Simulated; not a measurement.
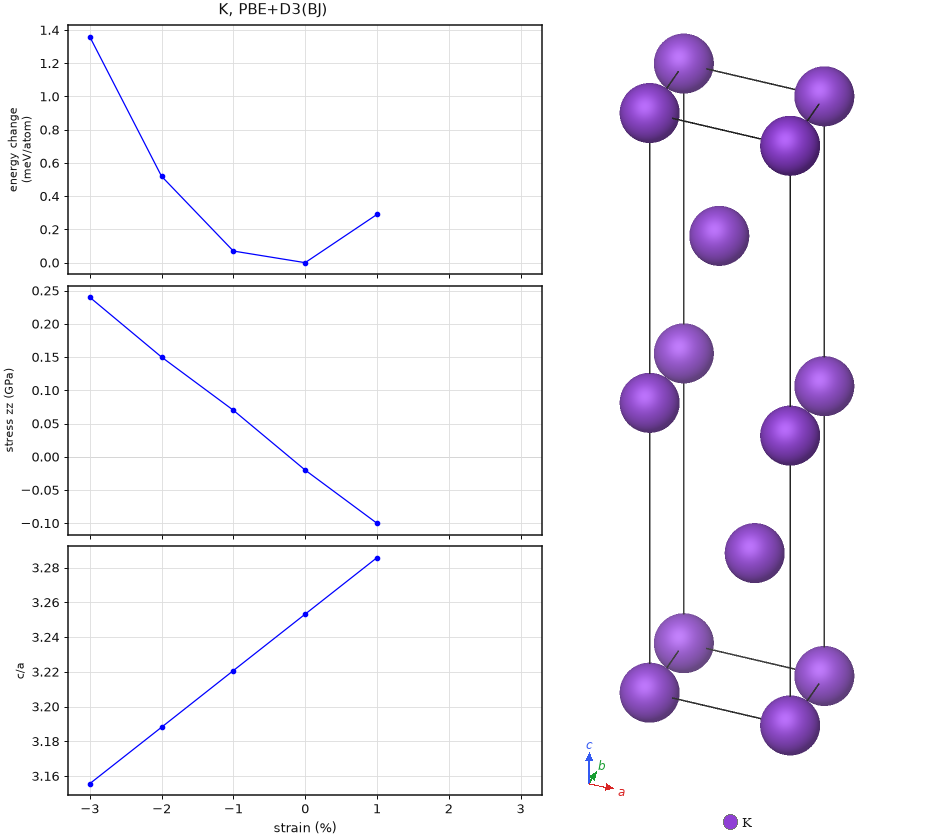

The figure shows the energy change, stress zz and c/a against strain for K, space group P6_3/mmc (No. 194). The cell is drawn beside the plot.

Cell as given: a = 4.615 Å, b = 4.615 Å, c = 15.012 Å, α = 90.00°, β = 90.00°, γ = 120.00°; 4 atoms.

Computed with an electronic-structure code: energy, stress and cell of a relaxed crystal along a series of strains, atoms and what the cell freedom names relaxed within the symmetry; stress is positive in compression; plane waves with PAW datasets, Γ-centred k mesh; energies extrapolated to zero smearing. Level: PBE with D3(BJ), no spin polarisation.

```json
{"setting": "wave cutoff", "value": "420 eV"}
{"setting": "k mesh", "value": "12×12×4"}
{"setting": "occupations", "value": "Gaussian"}
{"setting": "smearing width", "value": "0.1 eV"}
{"setting": "strain kind", "value": "stretch along c with a and b held"}
{"setting": "cell freedom", "value": "cell held, only c stretched"}
```

The points at strain 2 % and 3 % are left out of the plot. What values does the calculation give there?

```
strain (%)  energy change (meV/atom)  stress zz (GPa)     c/a
         2                      0.94            -0.18  3.3183
         3                      1.91            -0.25  3.3508
```

Timing: 7 timed runs behind this (PBE+D3(BJ) single point; inputs of 4 atoms) took 12 to 19 s of wall time each (median 13 s), on one thread of AMD EPYC 7R43 (Zen 3). Launch command: `dft run input.yaml --threads 1 --pin off --max-ram 2560MiB --backend cpu --events-out ev --progress --plain --runs-dir out`. The hosts were shared, so the times are rough. The program was a development build.
